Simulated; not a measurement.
SiC

Input

```
crystal:
  lattice:
    - [3.0752975748, 0.0, 0.0]
    - [-1.5376487874, 2.663285824, 0.0]
    - [0.1009668201, 0.0, 5.0483410067]
  atoms:
    - { symbol: Si, position: [0.3333333333, 0.6666666667, 0.4996013828] }
    - { symbol: Si, position: [0.6666666667, 0.3333333333, 0.9996013828] }
    - { symbol: C, position: [0.3333333333, 0.6666666667, 0.8753986172] }
    - { symbol: C, position: [0.6666666667, 0.3333333333, 0.3753986172] }
basis:
  ecutwfc: 500
kpoints:
  mp_grid: { grid: [12, 12, 6] }
hamiltonian:
  xc: r2scan
scf:
  occupations: { method: gaussian, width: 0.02 }
output:
  forces: true
  stress: true
  eigenvalues: true
  write_density: true
  write_potential: true
  elf: true
  volumetric_format: npy
relax:
  adjacent_minimum: "off"
  f_tol: 0.008
  max_steps: 40
```

Launched as:

```sh
dft run input.yaml --threads 1 --pin off --max-ram 2560MiB --backend cpu --events-out ev --progress --plain --runs-dir out
```

Below, planes, directions and counts refer to the conventional cell (a = 3.08 Å, b = 5.33 Å, c = 5.05 Å, α = 90.00°, β = 91.15°, γ = 90.00°).

Space group Cc; a cell that goes back to a database of computed crystals (as listed there, or changed since), not necessarily the ambient phase.

Method: DFT r2SCAN, scalar-relativistic, plane waves, PAW.

The density is the valence pseudo-density of a PAW calculation; it isn't the true density close to the nuclei.

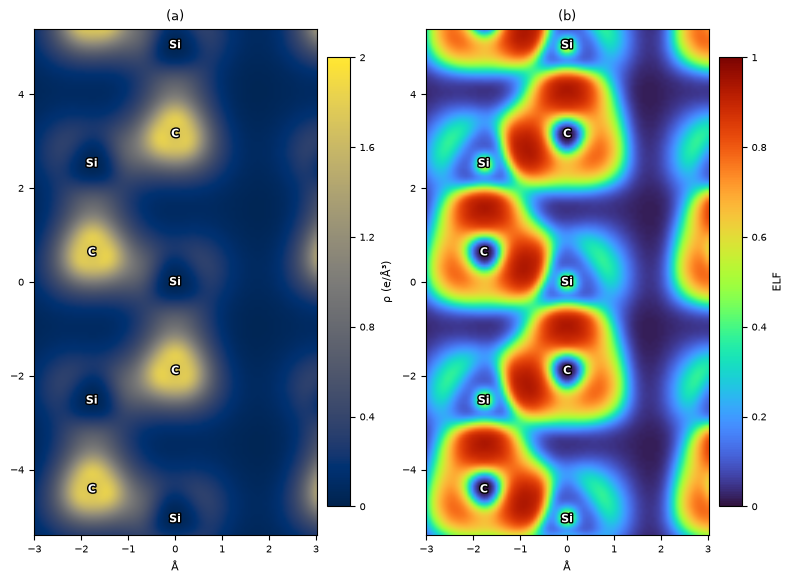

Figure 1. (a) valence charge density (pseudo); (b) electron localisation function on the (100) plane of the conventional cell.

Q: What do the fields say about this system?

A: The plane passes through Si and C nuclei.
Si–C (1.88 Å): the density is about 0.91 e/Å³ at the midpoint; the ELF peaks at about 0.95 between the atoms; a shared electron pair.
Between the atoms the lowest density in this plane is 0.04 e/Å³.

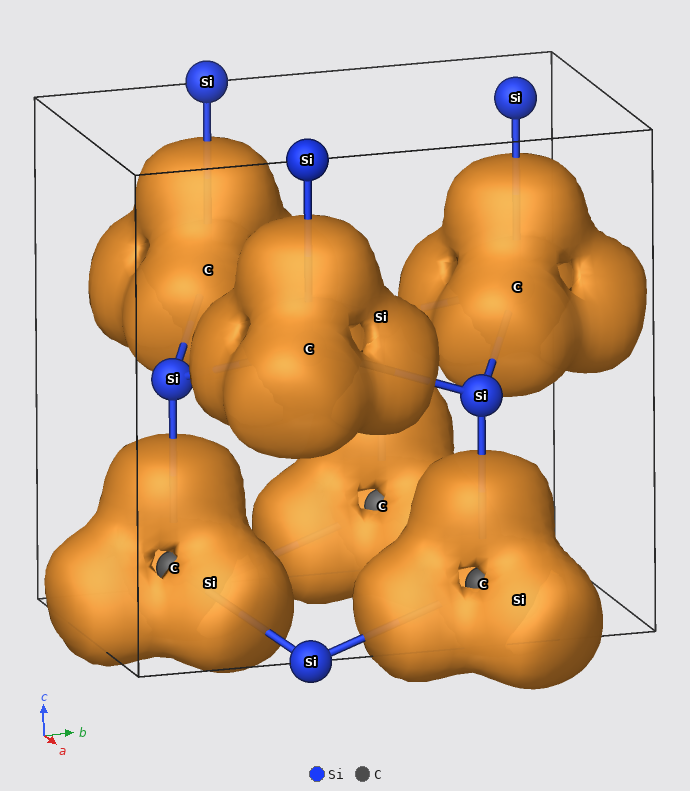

Figure 2. Isosurface of the ELF at 0.7 (orange), seen slightly off an axis. Only the valence region is drawn (cores and ρ < 0.01 e/Å³ removed). Sticks mark near contacts.

Q: Identify the bonds, lone pairs and shells in this picture.

A: At this value the surface marks out four regions on C in which the atom's valence shell and bonds are merged, counted in one cell of 8 atoms. Regions shared between cells count once.

Q: Does the calculation give a band gap?

A: It is gapped, with a Kohn–Sham gap of 2.6 eV on the k-point mesh (the band edges may lie off the mesh, which would make the gap smaller).

Time and hardware: the r2SCAN relaxation behind this (4 atoms in its input) took 3.6 min of wall time on one thread of Intel Xeon at 2.5 GHz (Skylake/Cascade Lake), with a peak memory of 0.67 GiB. The host was shared with other jobs. The program was a development build.
